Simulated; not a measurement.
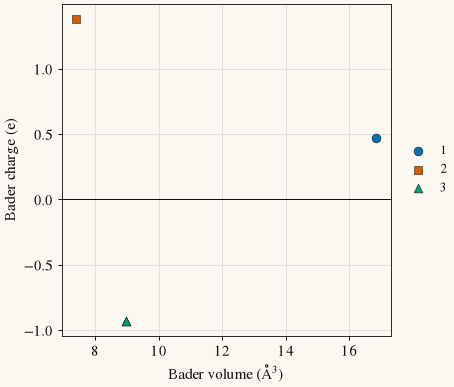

Bader charges of the atoms (positive: electrons lost), against the volumes of their basins.

Calculation on CoPtO₂, space group R-3m, 4 atoms in the cell; a = 6.19 Å, b = 6.19 Å, c = 6.19 Å, α = 26.69°, β = 26.69°, γ = 26.69°.

DFT PBE+U, scalar-relativistic, plane waves, PAW, Ueff = 3.32 eV on Co d, no spin polarisation, 18×18×18 k mesh, 420 eV cutoff.

Q: Which number is which element?

A: 1 is Pt; 2 is Co; 3 is O. The Bader charges are Co +1.38 e, Pt +0.47 e and O −0.93 e.

Spin-orbit coupling is left out, which matters for Pt.

Run time: the PBE+U single point behind this needed 3 min of wall time on one thread of Intel Xeon Platinum 8375C (Ice Lake). Shared host; development build.
